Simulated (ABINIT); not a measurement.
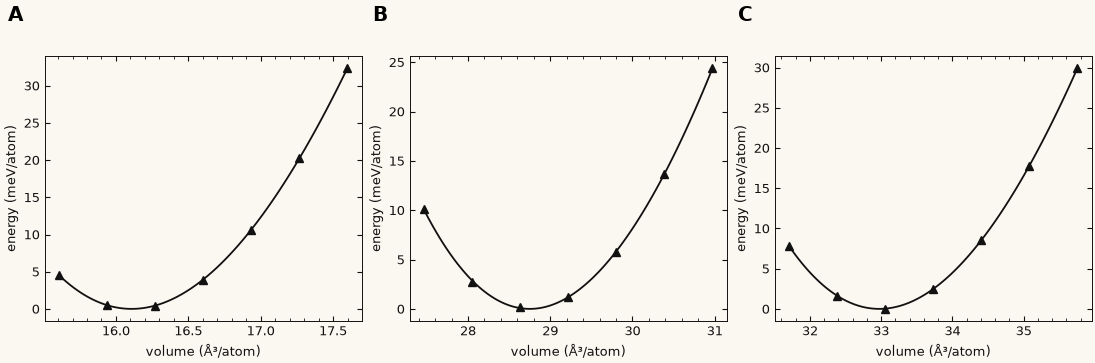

Each panel shows the energy against volume for one of these solids: Al, Fm-3m (No. 225); InTe, Fm-3m (No. 225); TePb, Fm-3m (No. 225).

Method: plane-wave DFT, no spin polarisation; energies at scaled volumes of the given cell, shape and fractions fixed, counted from the fit's minimum, third-order Birch-Murnaghan fit (ABINIT 10.8.3). Level: SOGGA.

> Match the panels to the solids.

A is Al (energy from 0.44 meV/atom to 32.35 meV/atom, V0 16.11 Å³/atom, B0 87.9 GPa); B is InTe (energy from 0.17 meV/atom to 24.39 meV/atom, V0 28.75 Å³/atom, B0 51.7 GPa); C is TePb (energy from 0.03 meV/atom to 29.92 meV/atom, V0 32.97 Å³/atom, B0 47.7 GPa).

For Al, limits of the calculation: pressures at fixed basis lie under the slope of the energies.

For InTe, limits of the calculation: pressures at fixed basis lie under the slope of the energies; the cutoff is too low for a sound stress, which is left out.

For TePb, limits of the calculation: pressures at fixed basis lie under the slope of the energies; spin-orbit coupling left out, heavy elements.

Time and hardware: 3 timed runs behind this (SOGGA equation of state) needed 31 s to 2.4 min of wall time each, on one thread of Arm Neoverse V1. Launch command: `abinit run.abi > log 2>&1`. The hosts were shared with other jobs, which can slow a run.
